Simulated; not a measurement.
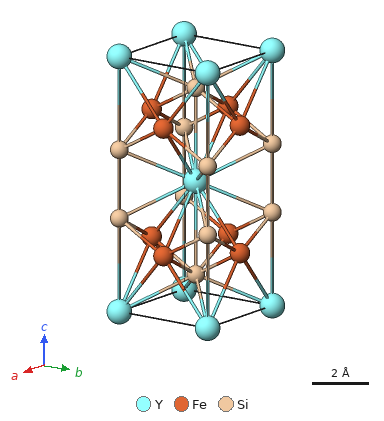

Shown here is a ball-and-stick view of the crystal, taken from a general direction. Atoms at the boundary of the conventional unit cell (the box) are drawn once for each face, edge or corner they touch.

Counted as bonded: Fe–Si up to 2.85 Å, Fe–Y up to 3.54 Å, Si–Si up to 2.58 Å, Si–Y up to 3.88 Å (cut-off distances).

> What ratio of elements does the structure have?

YFe2Si2. The cell holds 2 Y, 4 Fe, 4 Si, counting shared atoms by their share.

> Lattice type?

Body-centred tetragonal.

> Give the space group.

I4/mmm (No. 139), with Y on 2a, Fe on 4d and Si on 4e.

> What structure family is shown?

ThCr₂Si₂ type.

Provenance: a structure listed in the Materials Project. Cell shown after relaxation with the program, DFT PBE, scalar-relativistic, plane waves, PAW.

Timing: the PBE cell relaxation behind this (5 atoms in its input) needed 3.5 min of wall time on one thread of Arm Neoverse V1, with a peak memory of 0.71 GiB. The host was shared, and the program was a development build.
